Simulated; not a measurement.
# What a change does: single-point calculation on MgO

System: MgO (P3m1, 2 atoms in the cell).
Method of run 1: DFT LDA, scalar-relativistic, plane waves, PAW, no spin polarisation.

The structure derives from a Materials Project entry. Text and figures count atoms from 1; the logs count them from 0 in places.

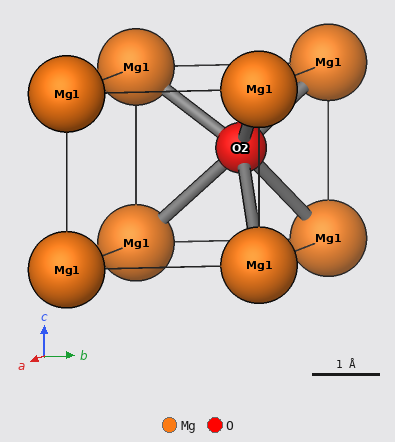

Figure 1. The structure as given in the input (ball-and-stick view of the cell of the calculation, seen slightly off an axis; atoms are numbered from 1 in the order of the input).

The input, run 1:
```yaml
crystal:
  lattice:
    - [2.9380209034, 0.0, 0.0]
    - [-1.4690104517, 2.5444007392, 0.0]
    - [0.0, 0.0, 2.67968]
  atoms:
    - { symbol: Mg, position: [0.0, 0.0, 0.0] }
    - { symbol: O, position: [0.3333333333, 0.6666666667, 0.5746357774] }
basis:
  ecutwfc: 420
kpoints:
  mp_grid: { grid: [9, 9, 8] }
hamiltonian:
  xc: lda
scf:
  occupations: { method: gaussian, width: 0.05 }
output:
  forces: true
  stress: true
  eigenvalues: true
```

Hardware: 1 thread of an x86-64 CPU, shared host.

Output, shortened to warnings, some set-up lines, iterations and results (run 1):
```
Basis set: ecut = 420 eV, 393 PW (Γ)
Symmetry: 6 space group operations
k-points: 81 of 648 (time reversal used)
Initial density: superposition of atomic densities (neutral atoms: chi_scale 0, normalization atom), corrected by the library's trained network
[...]
SCF iter   1: F=—  HF=-2459.281148 eV  |F-HF|=—  |Δ(HF+E_count)|=         —  Δρ=1.80e-2  dr2=5.57e-2  ethr=1.77e-3  ⟨swp⟩=5.7  Hψ=5788  notcnv=0
SCF iter   2: F=—  HF=-2459.264049 eV  |F-HF|=—  |Δ(HF+E_count)|=   1.71e-2  Δρ=5.59e-3  dr2=6.48e-3  ethr=3.48e-4  ⟨swp⟩=2.0  Hψ=1939  notcnv=0
SCF iter   3: F=—  HF=-2459.261964 eV  |F-HF|=—  |Δ(HF+E_count)|=   2.08e-3  Δρ=8.49e-4  dr2=9.79e-5  ethr=4.05e-5  ⟨swp⟩=2.2  Hψ=1251  notcnv=0
SCF iter   4: F=—  HF=-2459.261928 eV  |F-HF|=—  |Δ(HF+E_count)|=   3.56e-5  Δρ=5.33e-5  dr2=3.59e-7  ethr=6.12e-7  ⟨swp⟩=2.2  Hψ=1255  notcnv=0
SCF iter   5: F=-2459.261928 eV  HF=-2459.261928 eV  |F-HF|=1.31e-8  |Δ(HF+E_count)|=   2.68e-8  Δρ=1.21e-5  dr2=9.42e-9  ethr=2.24e-9  ⟨swp⟩=2.6  Hψ=1463  notcnv=0
SCF iter   6: F=-2459.261928 eV  HF=-2459.261928 eV  |F-HF|=4.18e-11  |Δ(HF+E_count)|=   1.39e-8  Δρ=1.00e-6  dr2=7.83e-11  ethr=5.89e-11  ⟨swp⟩=2.1  Hψ=3101  notcnv=0
SCF 1 converged in 6 iterations: F = -2459.261928 eV  dr2 = 7.83e-11
SCF converged after 6 iterations
Free energy (F): -2459.261928 eV
Harris-Foulkes:  -2459.261928 eV  (|F-HF|=4.18e-11)
Internal energy: -2459.261928 eV  (E = F + TS)
E sigma→0 (E₀):  -2459.261928 eV
Fermi energy:    9.016126 eV
--- Per-component energies (eV) ---
  E_band       = -309.096867
  E_kinetic    = 253.577192
  E_local      = -1668.184340  (includes V_loc(G=0)·N_el)
  E_nonlocal   = 145.643240
  E_hartree    = 578.822232
  E_xc         = -103.211210
  E_vxc        = -133.197957  (∫ρ·V_xc dr)
  E_paw        = -418.001585  (= ΣΔE_a)
  E_vpaw       = -64.581876  (= ΣTr[D̂ρ^β])
  E_aug_tail   = 0.002512  (compensation charges beyond the density's cutoff)
  E_ewald      = -1248.157371
  E_core_change = 0.247401  (= ΣΔE_core)
  E_smearing   = -0.000000  (= −TS)
  E_closure    = 0.000000  (closes the sum)
  Σ components = -2459.261928   (vs F -2459.261928, Δ=0.00e0)
--- Forces (eV/Å), atoms counted from 1 ---
  atom   1  Mg     0.00000000    -0.00000000     0.58698623
  atom   2  O     -0.00000000     0.00000000    -0.58698808
  max |Σ_I F_I| component: 1.85e-6 eV/Å
--- Stress (GPa, compression-positive) ---
       -6.003262       0.000000      -0.000000
       -0.000000      -6.003262      -0.000000
       -0.000000      -0.000000      -6.049925
  P = ⅓ Tr σ = -6.0188 GPa (-60.188 kbar)
```

Run 2 used a changed input.

The two runs side by side:

| quantity | run 1 | run 2 |
| --- | --- | --- |
| outcome | converged | converged |
| free energy per atom (eV) | −1229.6310 | −1229.6486 |
| gap on the mesh (eV) | 2.90 | 2.93 |
| pressure (GPa) | −6.02 | −8.05 |
| largest force (eV/Å) | 0.587 | 0.358 |
| SCF iterations | 6 | 6 |
| irreducible k-points | 81 | 81 |
| plane waves at Γ | 393 | 393 |
| wall time (shared host) | 3 s | 1.8 s |

What was changed in the input?

The change (lines with − go, lines with + come):
```diff
-    - { symbol: O, position: [0.3333333333, 0.6666666667, 0.5746357774] }
+    - { symbol: O, position: [0.3333333333, 0.6666666667, 0.4533526391] }
```

With the same functional and potentials, run 2 lies 17.7 meV per atom lower. The gap on the mesh goes from 2.90 to 2.93 eV. The pressure goes from −6.02 to −8.05 GPa. The largest force goes from 0.587 to 0.358 eV/Å. The number of SCF iterations is the same.

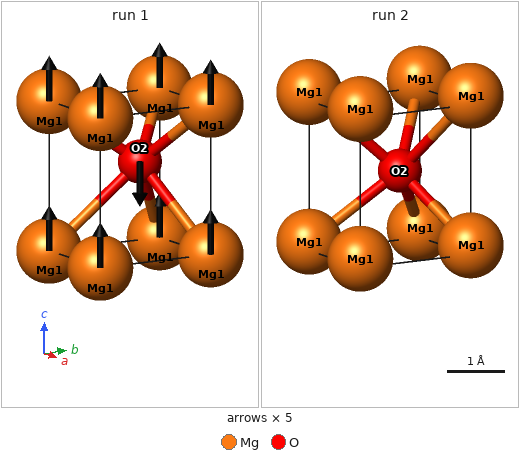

Figure 2. The two input geometries at one scale (ball-and-stick view of the cell of the calculation, seen slightly off an axis). The black arrows on the first give the shifts of the atoms relative to the cell, magnified 5 times. The largest moves, 0.16 Å, are those of Mg1 and O2. Largest moves by element: Mg 0.16 Å, O 0.16 Å. The cell doesn't change. Among the contacts that change: Mg1–O2 2.291 → 2.086 Å.

Output, shortened to warnings, some set-up lines, iterations and results (run 2):
```
Basis set: ecut = 420 eV, 393 PW (Γ)
Symmetry: 6 space group operations
k-points: 81 of 648 (time reversal used)
Initial density: superposition of atomic densities (neutral atoms: chi_scale 0, normalization atom), corrected by the library's trained network
[...]
SCF iter   1: F=—  HF=-2459.316504 eV  |F-HF|=—  |Δ(HF+E_count)|=         —  Δρ=1.79e-2  dr2=5.58e-2  ethr=1.77e-3  ⟨swp⟩=5.7  Hψ=5786  notcnv=0
SCF iter   2: F=—  HF=-2459.299449 eV  |F-HF|=—  |Δ(HF+E_count)|=   1.71e-2  Δρ=5.63e-3  dr2=6.65e-3  ethr=3.48e-4  ⟨swp⟩=2.0  Hψ=1938  notcnv=0
SCF iter   3: F=—  HF=-2459.297321 eV  |F-HF|=—  |Δ(HF+E_count)|=   2.13e-3  Δρ=8.47e-4  dr2=9.75e-5  ethr=4.16e-5  ⟨swp⟩=2.2  Hψ=1252  notcnv=0
SCF iter   4: F=—  HF=-2459.297285 eV  |F-HF|=—  |Δ(HF+E_count)|=   3.68e-5  Δρ=5.97e-5  dr2=4.73e-7  ethr=6.09e-7  ⟨swp⟩=2.2  Hψ=1254  notcnv=0
SCF iter   5: F=-2459.297285 eV  HF=-2459.297285 eV  |F-HF|=1.54e-8  |Δ(HF+E_count)|=   3.53e-9  Δρ=1.28e-5  dr2=9.98e-9  ethr=2.95e-9  ⟨swp⟩=2.4  Hψ=1372  notcnv=0
SCF iter   6: F=-2459.297285 eV  HF=-2459.297285 eV  |F-HF|=1.64e-11  |Δ(HF+E_count)|=   1.66e-8  Δρ=9.67e-7  dr2=1.15e-10  ethr=6.24e-11  ⟨swp⟩=2.3  Hψ=3156  notcnv=0
SCF 1 converged in 6 iterations: F = -2459.297285 eV  dr2 = 1.15e-10
SCF converged after 6 iterations
Free energy (F): -2459.297285 eV
Harris-Foulkes:  -2459.297285 eV  (|F-HF|=1.64e-11)
Internal energy: -2459.297285 eV  (E = F + TS)
E sigma→0 (E₀):  -2459.297285 eV
Fermi energy:    9.015831 eV
--- Per-component energies (eV) ---
  E_band       = -309.216977
  E_kinetic    = 253.309935
  E_local      = -1662.316145  (includes V_loc(G=0)·N_el)
  E_nonlocal   = 145.584683
  E_hartree    = 576.003170
  E_xc         = -103.141378
  E_vxc        = -133.105843  (∫ρ·V_xc dr)
  E_paw        = -418.032967  (= ΣΔE_a)
  E_vpaw       = -64.698325  (= ΣTr[D̂ρ^β])
  E_aug_tail   = 0.002500  (compensation charges beyond the density's cutoff)
  E_ewald      = -1250.954483
  E_core_change = 0.247401  (= ΣΔE_core)
  E_smearing   = -0.000000  (= −TS)
  E_closure    = -0.000000  (closes the sum)
  Σ components = -2459.297285   (vs F -2459.297285, Δ=0.00e0)
--- Forces (eV/Å), atoms counted from 1 ---
  atom   1  Mg    -0.00000000    -0.00000000    -0.35824892
  atom   2  O      0.00000000     0.00000000     0.35825201
  max |Σ_I F_I| component: 3.09e-6 eV/Å
--- Stress (GPa, compression-positive) ---
       -7.800652       0.000000      -0.000000
        0.000000      -7.800652      -0.000000
       -0.000000      -0.000000      -8.546048
  P = ⅓ Tr σ = -8.0491 GPa (-80.491 kbar)
```

For run 1: The cell is under a tension of 6.0 GPa at this level, so it is not at its volume of zero pressure. For run 2: The cell is under a tension of 8.0 GPa at this level, so it is not at its volume of zero pressure.
